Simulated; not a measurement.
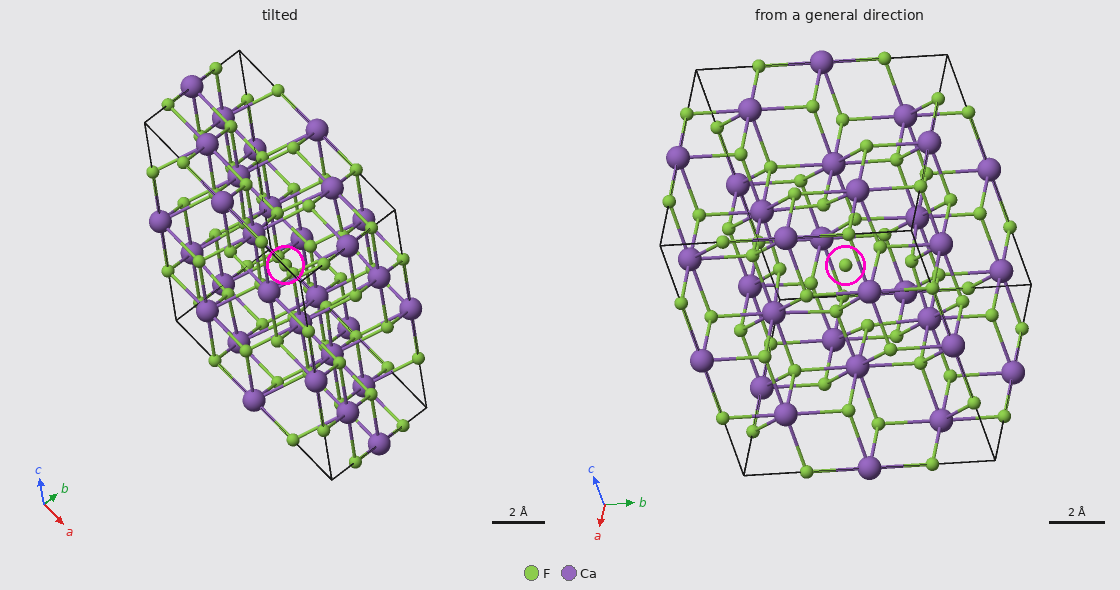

View slightly off an axis and from a general direction, drawn as a ball-and-stick model. The edges of the supercell are marked. The host is CaF2, in a cell of 48 sites, and the cell carries a charge of +1. A ring marks the defect's site.

### Spot the defect.

Fluorine on a calcium site (an antisite). It has no bonds drawn to it.

The atoms were relaxed in the host's cell with DFT PBE, scalar-relativistic, plane waves, PAW.

The PBE relaxation behind this (48 atoms in its input) took 25 s on 4 threads of Arm Neoverse V2, with a peak memory of 1.6 GiB. The machine was shared, and the program was a development build.
